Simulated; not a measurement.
**Run report: ZrN, geometry relaxation**

The run: geometry relaxation of ZrN (2 atoms in the cell). Method and program: DFT PBE, scalar-relativistic, plane waves, PAW, no spin polarisation.

The structure derives from a Materials Project entry. It belongs to a series of runs on one base structure; here: relaxed at 50 GPa. Figures and captions count atoms from 1; the log counts them from 0 in places.

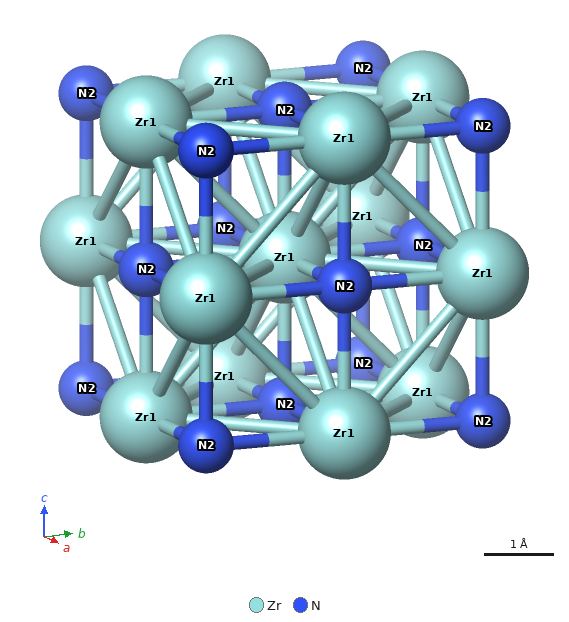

Fig. 1: The structure as given in the input (ball-and-stick view of the cell 4 times as large as that of the calculation, set on its symmetry axes, seen slightly off an axis; atoms are numbered from 1 in the order of the input). Near neighbours in the crystal (not all of them lie inside the picture): Zr has 6 N at 2.19 Å and 12 Zr at 3.09 Å; N has 6 Zr at 2.19 Å.

## Summary

| quantity | value |
| --- | --- |
| outcome | converged |
| space group (tolerance 0.01 Å) | Fm-3m (225) |
| electrons treated | 17 |
| free energy | −4570.8597 eV |
| Fermi energy | 20.444 eV |
| gap on the k-point mesh | none (metallic) |
| pressure | 50.01 GPa |
| final volume | 20.95 Å³ |
| largest force (length of the vector) at the end | under 0.001 eV/Å |
| final cell | a = 3.094 Å, b = 3.094 Å, c = 3.094 Å, α = 60.00°, β = 60.00°, γ = 60.00° |
| hardware | 1 thread of Intel Xeon (Sapphire Rapids), 64 GiB of memory available, shared host |
| wall time | 8.5 s |
| peak memory | 0.42 GiB |

The cell holds an odd number of electrons but the run has no spin polarisation. The cell was relaxed to the target pressure of the input; what is minimised is then the enthalpy E + pV.

## Input file
```yaml
crystal:
  lattice:
    - [0.0, 2.1850855189, 2.1850855189]
    - [2.1850855189, 0.0, 2.1850855189]
    - [2.1850855189, 2.1850855189, 0.0]
  atoms:
    - { symbol: Zr, position: [0.5, 0.5, 0.5] }
    - { symbol: "N", position: [0.0, 0.0, 0.0] }
basis:
  ecutwfc: 420
kpoints:
  mp_grid: { grid: [16, 16, 16] }
hamiltonian:
  xc: pbe
scf:
  occupations: { method: gaussian, width: 0.1 }
output:
  forces: true
  stress: true
  eigenvalues: true
  write_density: true
  write_potential: true
  elf: true
  volumetric_format: npy
relax:
  adjacent_minimum: "off"
  f_tol: 0.008
  max_steps: 50
  cell: { stress_tol: 0.08, p_target: 50.0 }
```

Run as:
```bash
dft run input.yaml --threads 1 --pin off --max-ram 2560MiB --backend cpu --events-out ev --progress --plain --runs-dir out
```

## Log
```
Engine: dft, x86_64-unknown-linux-gnu
Pseudopotentials: kind: paw
Pseudopotential: Zr, paw, valence charge 12, recommended cutoff 420 eV (normal), Zr.paw
Pseudopotential: N, paw, valence charge 5, recommended cutoff 420 eV (normal), N.paw
Functional definition: PBE
  parameter kappa = 0.804
  parameter beta = 0.06672455060314922
  exchange = pbe_x(kappa = kappa, mu = beta*pi^2/3)
  correlation = pbe_c(beta = beta)
Crystal: 2 atoms, lattice volume = 20.866 Å³
Basis set: ecut = 420 eV, 411 PW (Γ), exchange–correlation on 48×48×48 points (8 copies of the dense FFT grid, shifted against one another)
Bands: 13, of which v1, the nominal top of the filled ones, is band 9 counted from 1 (8 counted from 0)
Symmetry: 48 space group operations
Space group: Fm-3m (ITA 225), of the structure as read, at distance tolerance 2.8e-5 Å
k-points: 145 of 4096
Non-local potential: Zr, projectors of the file, l = 0: 3, l = 1: 2, l = 2: 2, l = 3: 2
Non-local potential: N, projectors of the file, l = 0: 2, l = 1: 2, l = 2: 1
PAW form: soft (Blöchl's): semilocal exchange-correlation on the pseudo side does not see the compensation charge
PAW one-centre angular grid: Zr, 590 points (default); XC on 64 Gauss nodes
PAW one-centre angular grid: N, 110 points (default); XC on 64 Gauss nodes
Initial density: superposition of atomic densities (neutral atoms: chi_scale 0, normalization atom), corrected by the library's trained network
Initial wavefunctions: pseudopotential atomic-orbital guess
Functional: x = pbe(κ = 0.804, μ = 0.2195149727645171), c = pbe(β = 0.06672455060314922)
SCF iter   1: F=—  HF=-4570.834812 eV  |F-HF|=—  |Δ(HF+E_count)|=         —  Δρ=2.42e-3  dr2=1.51e-3  ethr=1.77e-3  ⟨swp⟩=5.0  Hψ=9399  notcnv=0
preconditioner: auto → none  [metal: Δε(μ)=0.022 eV  Ē_g=19.792 eV  σ=0.100 eV  W_gap=0.12  n_scr=8 (ndim 8)  ℏωp=31.5 eV  f_vac=0.000  D(μ)=0.71/eV (n_scr^D=0)  sad-step TF]
SCF iter   2: F=—  HF=-4570.834531 eV  |F-HF|=—  |Δ(HF+E_count)|=   2.81e-4  Δρ=1.68e-3  dr2=7.68e-4  ethr=8.90e-6  ⟨swp⟩=1.9  Hψ=3422  notcnv=0
SCF iter   3: F=—  HF=-4570.834353 eV  |F-HF|=—  |Δ(HF+E_count)|=   1.78e-4  Δρ=4.20e-4  dr2=2.11e-5  ethr=4.52e-6  ⟨swp⟩=2.5  Hψ=2767  notcnv=0
SCF iter   4: F=—  HF=-4570.834344 eV  |F-HF|=—  |Δ(HF+E_count)|=   9.80e-6  Δρ=1.53e-4  dr2=1.72e-6  ethr=1.24e-7  ⟨swp⟩=2.6  Hψ=2917  notcnv=0
SCF iter   5: F=—  HF=-4570.834343 eV  |F-HF|=—  |Δ(HF+E_count)|=   6.94e-7  Δρ=3.73e-5  dr2=1.49e-7  ethr=1.01e-8  ⟨swp⟩=2.4  Hψ=2970  notcnv=0
SCF iter   6: F=-4570.834343 eV  HF=-4570.834343 eV  |F-HF|=6.24e-9  |Δ(HF+E_count)|=   5.61e-8  Δρ=9.82e-6  dr2=9.77e-9  ethr=5.88e-10  ⟨swp⟩=8.2  Hψ=10035  notcnv=0
SCF 1 converged in 6 iterations: F = -4570.834343 eV  dr2 = 9.77e-9
  greatest PAW one-centre occupation: 0.996 electrons in one spin orbital (limit 2), on the Zr atom at site 0 (counted from 0), in its partial waves of l = 0
relax step   1: F+E_penalty+E_count = -4570.83434288 eV  Δ(F+E_penalty+E_count) = +0.000e0 eV  max|allowed force component| = 2.482e-29 eV/Å  Δτ_max = 0.0000 Å  P = +51.735 GPa  Ω = 20.866 Å³  (6 SCF iters, dr2 threshold 1.00e-7 eV, accepted)
Crystal: 2 atoms, lattice volume = 21.005 Å³
Initial density: handed on by an earlier stage of this run
Initial wavefunctions: those handed on with the density
iter 1 solved again at ethr=2.52e-6 eV; its pass at ethr=3.10e-3 eV (dr2=4.29e-4 eV) is discarded
SCF iter   1: F=—  HF=-4570.877740 eV  |F-HF|=—  |Δ(HF+E_count)|=         —  Δρ=1.36e-3  dr2=3.96e-4  ethr=2.52e-6  ⟨swp⟩=1.0  Hψ=10137  notcnv=0
preconditioner: auto → none  [metal: Δε(μ)=0.014 eV  Ē_g=19.754 eV  σ=0.100 eV  W_gap=0.08  n_scr=8 (ndim 8)  ℏωp=31.4 eV  f_vac=0.000  D(μ)=0.71/eV (n_scr^D=0)]
SCF iter   2: F=—  HF=-4570.877652 eV  |F-HF|=—  |Δ(HF+E_count)|=   8.86e-5  Δρ=3.83e-4  dr2=3.75e-5  ethr=2.33e-6  ⟨swp⟩=2.1  Hψ=2193  notcnv=0
SCF iter   3: F=—  HF=-4570.877639 eV  |F-HF|=—  |Δ(HF+E_count)|=   1.27e-5  Δρ=6.17e-5  dr2=5.94e-7  ethr=2.20e-7  ⟨swp⟩=2.1  Hψ=2287  notcnv=0
iter 4 did not close the SCF: its close was put off for the readings that it lacked (scf_convergence_deferred on its scf_iter line)
SCF iter   4: F=-4570.877639 eV  HF=-4570.877639 eV  |F-HF|=2.01e-9  |Δ(HF+E_count)|=   2.61e-8  Δρ=8.28e-6  dr2=6.11e-9  ethr=3.49e-9  ⟨swp⟩=2.4  Hψ=2701  notcnv=0
iter 5 did not close the SCF: its close was put off for the readings that it lacked (scf_convergence_deferred on its scf_iter line)
SCF iter   5: F=-4570.877639 eV  HF=-4570.877639 eV  |F-HF|=2.46e-11  |Δ(HF+E_count)|=   2.68e-9  Δρ=6.03e-7  dr2=2.38e-11  ethr=3.59e-11  ⟨swp⟩=2.5  Hψ=3066  notcnv=0
SCF iter   6: F=-4570.877639 eV  HF=-4570.877639 eV  |F-HF|=0.00e0  |Δ(HF+E_count)|=  2.55e-11  Δρ=5.66e-8  dr2=2.39e-13  ethr=1.00e-12  ⟨swp⟩=4.1  Hψ=7499  notcnv=0
SCF 2 converged in 6 iterations: F = -4570.877639 eV  dr2 = 2.39e-13
relax step   2: F+E_penalty+E_count = -4570.87763905 eV  Δ(F+E_penalty+E_count) = -4.330e-2 eV  max|allowed force component| = 1.691e-29 eV/Å  Δτ_max = 0.0000 Å  P = +48.722 GPa  Ω = 21.005 Å³  energy of the carried Pulay correction = -3.944e-4 eV  (6 SCF iters, dr2 threshold 2.00e-7 eV, accepted)
Crystal: 2 atoms, lattice volume = 20.946 Å³
iter 1 solved again at ethr=4.48e-7 eV; its pass at ethr=3.10e-3 eV (dr2=7.61e-5 eV) is discarded
SCF iter   1: F=—  HF=-4570.859544 eV  |F-HF|=—  |Δ(HF+E_count)|=         —  Δρ=5.74e-4  dr2=7.04e-5  ethr=4.48e-7  ⟨swp⟩=1.0  Hψ=10051  notcnv=0
preconditioner: auto → none  [metal: Δε(μ)=0.019 eV  Ē_g=19.778 eV  σ=0.100 eV  W_gap=0.11  n_scr=8 (ndim 8)  ℏωp=31.4 eV  f_vac=0.000  D(μ)=0.70/eV (n_scr^D=0)]
SCF iter   2: F=—  HF=-4570.859524 eV  |F-HF|=—  |Δ(HF+E_count)|=   1.99e-5  Δρ=1.61e-4  dr2=6.62e-6  ethr=4.14e-7  ⟨swp⟩=2.1  Hψ=2193  notcnv=0
iter 3 did not close the SCF: its close was put off for the readings that it lacked (scf_convergence_deferred on its scf_iter line)
SCF iter   3: F=-4570.859523 eV  HF=-4570.859523 eV  |F-HF|=4.13e-8  |Δ(HF+E_count)|=   1.54e-6  Δρ=2.61e-5  dr2=1.06e-7  ethr=3.89e-8  ⟨swp⟩=2.1  Hψ=2277  notcnv=0
iter 4 did not close the SCF: its close was put off for the readings that it lacked (scf_convergence_deferred on its scf_iter line)
SCF iter   4: F=-4570.859523 eV  HF=-4570.859523 eV  |F-HF|=3.49e-10  |Δ(HF+E_count)|=   4.82e-9  Δρ=3.49e-6  dr2=1.09e-9  ethr=6.23e-10  ⟨swp⟩=2.3  Hψ=2705  notcnv=0
iter 5 did not close the SCF: its close was put off for the readings that it lacked (scf_convergence_deferred on its scf_iter line)
SCF iter   5: F=-4570.859523 eV  HF=-4570.859523 eV  |F-HF|=6.37e-12  |Δ(HF+E_count)|=  5.11e-10  Δρ=2.55e-7  dr2=4.10e-12  ethr=6.40e-12  ⟨swp⟩=2.3  Hψ=3072  notcnv=0
SCF iter   6: F=-4570.859523 eV  HF=-4570.859523 eV  |F-HF|=1.82e-12  |Δ(HF+E_count)|=  6.37e-12  Δρ=2.18e-8  dr2=2.85e-14  ethr=1.00e-12  ⟨swp⟩=3.9  Hψ=7128  notcnv=0
SCF 3 converged in 6 iterations: F = -4570.859523 eV  dr2 = 2.85e-14
relax step   3: F+E_penalty+E_count = -4570.85952289 eV  Δ(F+E_penalty+E_count) = +1.812e-2 eV  max|allowed force component| = 9.828e-30 eV/Å  Δτ_max = 0.0000 Å  P = +49.994 GPa  Ω = 20.946 Å³  energy of the carried Pulay correction = -2.268e-4 eV  (6 SCF iters, dr2 threshold 2.00e-7 eV, accepted)
Initial wavefunctions: pseudopotential atomic-orbital guess (no wavefunctions were taken with the density)
iter 1 solved again at ethr=1.61e-8 eV; its pass at ethr=3.10e-3 eV (dr2=2.73e-6 eV) is discarded
SCF iter   1: F=—  HF=-4570.859730 eV  |F-HF|=—  |Δ(HF+E_count)|=         —  Δρ=1.80e-5  dr2=1.05e-8  ethr=1.61e-8  ⟨swp⟩=3.3  Hψ=15372  notcnv=0
preconditioner: auto → none  [metal: Δε(μ)=0.017 eV  Ē_g=19.776 eV  σ=0.100 eV  W_gap=0.10  n_scr=8 (ndim 8)  ℏωp=31.4 eV  f_vac=0.000  D(μ)=0.70/eV (n_scr^D=0)]
SCF iter   2: F=—  HF=-4570.859727 eV  |F-HF|=—  |Δ(HF+E_count)|=   3.80e-6  Δρ=8.49e-6  dr2=1.71e-9  ethr=6.15e-11  ⟨swp⟩=2.0  Hψ=2730  notcnv=0
iter 3 did not close the SCF: its close was put off for the readings that it lacked (scf_convergence_deferred on its scf_iter line)
SCF iter   3: F=-4570.859727 eV  HF=-4570.859727 eV  |F-HF|=1.19e-10  |Δ(HF+E_count)|=   5.79e-9  Δρ=1.13e-6  dr2=3.48e-11  ethr=1.00e-11  ⟨swp⟩=2.0  Hψ=2556  notcnv=0
iter 4 did not close the SCF: its close was put off for the readings that it lacked (scf_convergence_deferred on its scf_iter line)
SCF iter   4: F=-4570.859727 eV  HF=-4570.859727 eV  |F-HF|=9.09e-13  |Δ(HF+E_count)|=  1.23e-10  Δρ=8.82e-8  dr2=6.41e-13  ethr=1.00e-12  ⟨swp⟩=1.5  Hψ=2279  notcnv=0
iter 5 did not close the SCF: its close was put off for the readings that it lacked (scf_convergence_deferred on its scf_iter line)
SCF iter   5: F=-4570.859727 eV  HF=-4570.859727 eV  |F-HF|=1.82e-12  |Δ(HF+E_count)|=  1.82e-12  Δρ=1.92e-8  dr2=3.11e-14  ethr=1.00e-12  ⟨swp⟩=1.0  Hψ=1885  notcnv=0
iter 6 did not close the SCF: its close was put off for the readings that it lacked (scf_convergence_deferred on its scf_iter line)
SCF iter   6: F=-4570.859727 eV  HF=-4570.859727 eV  |F-HF|=1.82e-12  |Δ(HF+E_count)|=    0.00e0  Δρ=3.21e-9  dr2=1.18e-15  ethr=1.00e-12  ⟨swp⟩=1.0  Hψ=1885  notcnv=0
SCF iter   7: F=-4570.859727 eV  HF=-4570.859727 eV  |F-HF|=1.82e-12  |Δ(HF+E_count)|=  2.73e-12  Δρ=5.75e-10  dr2=3.41e-17  ethr=1.00e-12  ⟨swp⟩=2.0  Hψ=5315  notcnv=0
SCF 4 converged in 7 iterations: F = -4570.859727 eV  dr2 = 3.41e-17
relax step   4: F+E_penalty+E_count = -4570.85972654 eV  Δ(F+E_penalty+E_count) = -2.036e-4 eV  max|allowed force component| = 1.226e-29 eV/Å  Δτ_max = 0.0000 Å  P = +50.008 GPa  Ω = 20.946 Å³  stress off target by 8.49e-3 GPa  SCF on the basis re-selected at this cell (its energy is not comparable with the rows above)  (7 SCF iters)
```

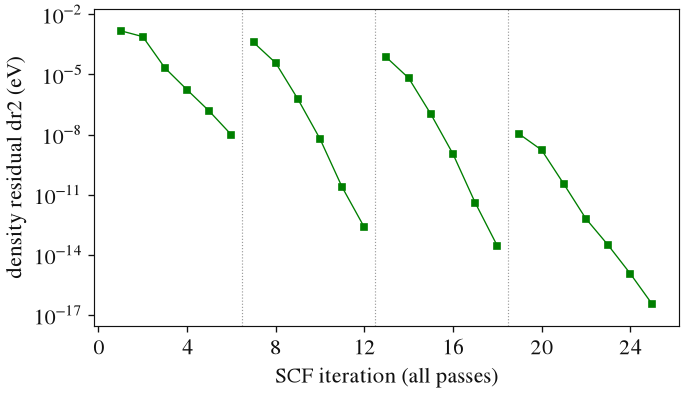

Fig. 2: Convergence of the self-consistent field: density residual dr2 against the SCF iteration. The dotted lines part the SCF passes of the relaxation: geometry steps, rejected trials and re-solves on a re-selected basis. The passes take 6, 6, 6 and 7 iterations.

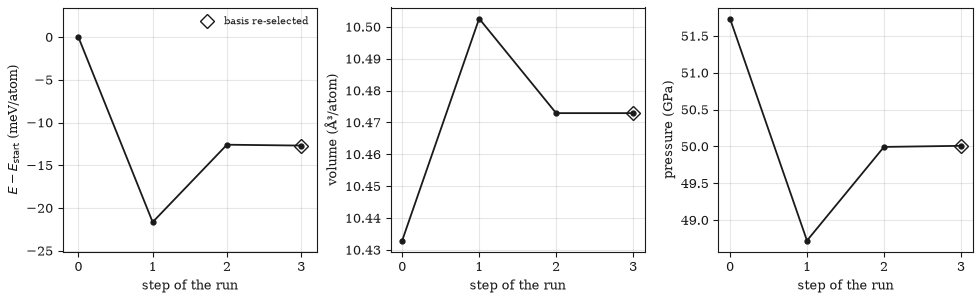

Fig. 3: Progress of the relaxation, step by step (the first geometry is step 0 here and step 1 in the log). The energy falls by 12.6 meV per atom in 2 geometry steps. All forces vanish by symmetry, so only the cell relaxes. The pressure goes from 51.74 to 50.01 GPa. No atom moves by more than 0.005 Å relative to the cell. A last SCF at the same geometry on a re-selected plane-wave basis shifts the energy by −0.1 meV per atom.

```
basis re-selected at this cell: Δ(F+E_penalty+E_count) = -2.036e-4 eV, ΔP = +0.015 GPa vs the last step (what re-selecting the basis moved, of the pressure what is left beyond the Pulay correction that the steps carried, after the strain that the cell walked since its last selection, with what the two solves' SCF thresholds leave and, on support functions, any second-order correction that the steps lacked; it is no measure of the basis error at this ecutwfc). This SCF's stress stands 8.49e-3 GPa from its target on what of the cell is left free (relax.cell.stress_tol is 8.00e-2 GPa) and its largest allowed force component is 1.23e-29 eV/Å (relax.f_tol is 8.00e-3 eV/Å): within both
SCF converged after 7 iterations
Free energy (F): -4570.859727 eV
Harris-Foulkes:  -4570.859727 eV  (|F-HF|=1.82e-12)
Internal energy: -4570.856202 eV  (E = F + TS)
E sigma→0 (E₀):  -4570.857964 eV
Entropy (-TS):   -0.003524 eV (-1.762 meV/atom)
Fermi energy:    20.443887 eV
--- Per-component energies (eV) ---
  E_band       = 20.564427
  E_kinetic    = 479.050866
  E_local      = -541.694021  (includes V_loc(G=0)·N_el)
  E_nonlocal   = 123.761203
  E_hartree    = 166.927679
  E_xc         = -227.548739
  E_vxc        = -275.162041  (∫ρ·V_xc dr)
  E_paw        = -3081.271176  (= ΣΔE_a)
  E_vpaw       = -99.247064  (= ΣTr[D̂ρ^β])
  E_aug_tail   = 0.000126  (compensation charges beyond the density's cutoff)
  E_ewald      = -1490.082140
  E_smearing   = -0.003524  (= −TS)
  E_closure    = 0.000000  (closes the sum)
  Σ components = -4570.859727   (vs F -4570.859727, Δ=0.00e0)
--- Forces (eV/Å), atoms counted from 1 ---
  atom   1  Zr     0.00000000    -0.00000000    -0.00000000
  atom   2  N     -0.00000000     0.00000000    -0.00000000
  max |Σ_I F_I| component: 2.18e-29 eV/Å
--- Stress (GPa, compression-positive) ---
       50.008485      -0.000000      -0.000000
       -0.000000      50.008485       0.000000
       -0.000000       0.000000      50.008485
  P = ⅓ Tr σ = 50.0085 GPa (500.085 kbar)
--- Band table (eV; the first three rows and the last of 145) ---
  k-point 0: bands = ["-28.7883", "-6.2200", "-6.2200", "-6.2200", "3.6069", "17.6054", "17.6054", "17.6054", "19.9735", "19.9735", "19.9735", "22.3618", "22.3618"]
  k-point 1: bands = ["-28.7786", "-6.3059", "-6.2253", "-6.2253", "3.7208", "17.2324", "17.3213", "17.3213", "20.1180", "20.1180", "20.1214", "22.7190", "22.7190"]
  k-point 2: bands = ["-28.7507", "-6.5421", "-6.2403", "-6.2403", "4.0393", "16.3824", "16.6858", "16.6858", "20.4093", "20.4890", "20.4890", "23.6246", "23.6246"]
  k-point 144: bands = ["-28.4397", "-7.2599", "-7.2599", "-6.9216", "4.8490", "14.4598", "15.6188", "15.6188", "21.6474", "21.6474", "26.0256", "26.4167", "27.6801"]
--- Relaxed structure (3 steps of the walk, 3 accepted, 1 SCFs on fresh bases) ---
  F+E_penalty+E_count = -4570.85972654 eV   max|allowed force component| = 1.226e-29 eV/Å   (the final SCF, on the basis selected at the relaxed cell)
  cell:  # Å, volume = 20.9458 Å³
    - [-1.1182201954027944e-34, 2.1878756482803556, 2.1878756482803556]
    - [2.1878756482803556, 2.321155926801729e-34, 2.1878756482803556]
    - [2.1878756482803556, 2.1878756482803556, -2.4203017156254052e-34]
  atoms:
    - { symbol: Zr, position: [0.5, 0.5, 0.5] }
    - { symbol: N, position: [7.172835056877396e-38, -4.3037010343184944e-38, -1.5780237124470603e-37] }
```

## Trajectory as extended XYZ (Å, eV, eV/Å), 4 frames, from step=1 to step=4
```
2
Lattice="0.0000 2.1851 2.1851 2.1851 0.0000 2.1851 2.1851 2.1851 0.0000" Properties=species:S:1:pos:R:3:forces:R:3 step=1 energy=-4570.83434 pressure_GPa=51.74
Zr    2.1851    2.1851    2.1851    0.0000   0.0000   0.0000
N     0.0000    0.0000    0.0000    0.0000   0.0000   0.0000
2
Lattice="0.0000 2.1899 2.1899 2.1899 0.0000 2.1899 2.1899 2.1899 0.0000" Properties=species:S:1:pos:R:3:forces:R:3 step=2 energy=-4570.87764 pressure_GPa=48.72
Zr    2.1899    2.1899    2.1899    0.0000   0.0000   0.0000
N     0.0000    0.0000    0.0000    0.0000   0.0000   0.0000
2
Lattice="0.0000 2.1879 2.1879 2.1879 0.0000 2.1879 2.1879 2.1879 0.0000" Properties=species:S:1:pos:R:3:forces:R:3 step=3 energy=-4570.85952 pressure_GPa=49.99
Zr    2.1879    2.1879    2.1879    0.0000   0.0000   0.0000
N     0.0000    0.0000    0.0000    0.0000   0.0000   0.0000
2
Lattice="0.0000 2.1879 2.1879 2.1879 0.0000 2.1879 2.1879 2.1879 0.0000" Properties=species:S:1:pos:R:3:forces:R:3 step=4 energy=-4570.85973 pressure_GPa=50.01
Zr    2.1879    2.1879    2.1879    0.0000   0.0000   0.0000
N     0.0000    0.0000    0.0000    0.0000   0.0000   0.0000
```

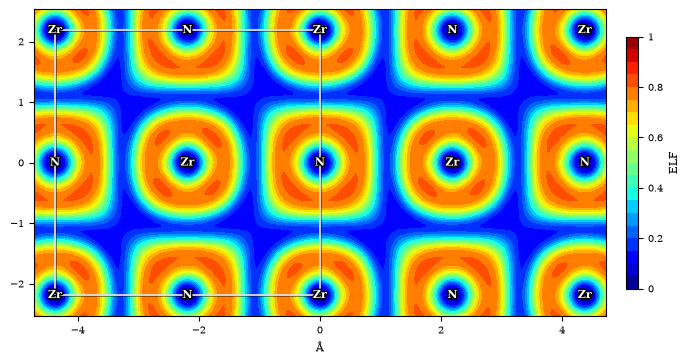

Fig. 4: ELF on the (100) plane of the conventional cell. Atoms in the plane: Zr and N. Zr–N (2.19 Å): the ELF peaks at about 0.80 in the valence shell of N, 0.6 Å from its nucleus, and drops to about 0.15 between the two atoms (a polar contact without a shared pair, in a metal). Zr–Zr (3.09 Å): the ELF is about 0.15 at the midpoint; no localised pair between them. The strong features right at Zr lie inside the PAW spheres (semicore, d or f shells) and say nothing about bonding. In a PAW calculation such maps are meaningful between the atoms, not at the nuclei.

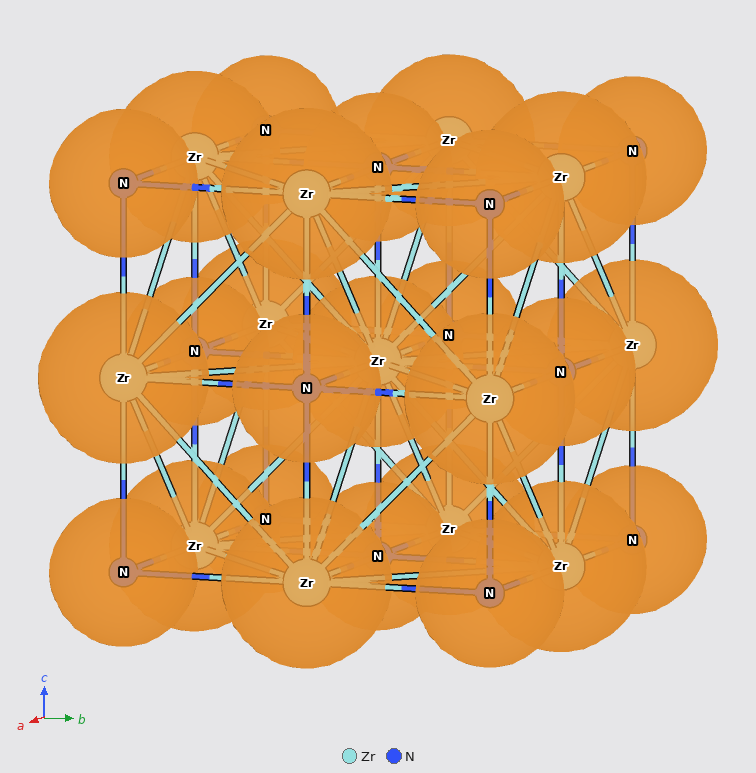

Fig. 5: Isosurface of the valence charge density (pseudo) at 0.8 e/Å³ (orange), seen slightly off an axis. Sticks mark near contacts. The outline is the cell set on symmetry axes. At this value the density breaks into separate islands; it holds about 70 % of the electrons treated as valence (semicore included). It is pinched off along the Zr–N (2.19 Å) and Zr–Zr (3.09 Å) contacts. On the grid the lowest density along these lines, outside the cores, is 0.56 e/Å³ (Zr–N, 2.19 Å) and 0.2 e/Å³ (Zr–Zr, 3.09 Å).
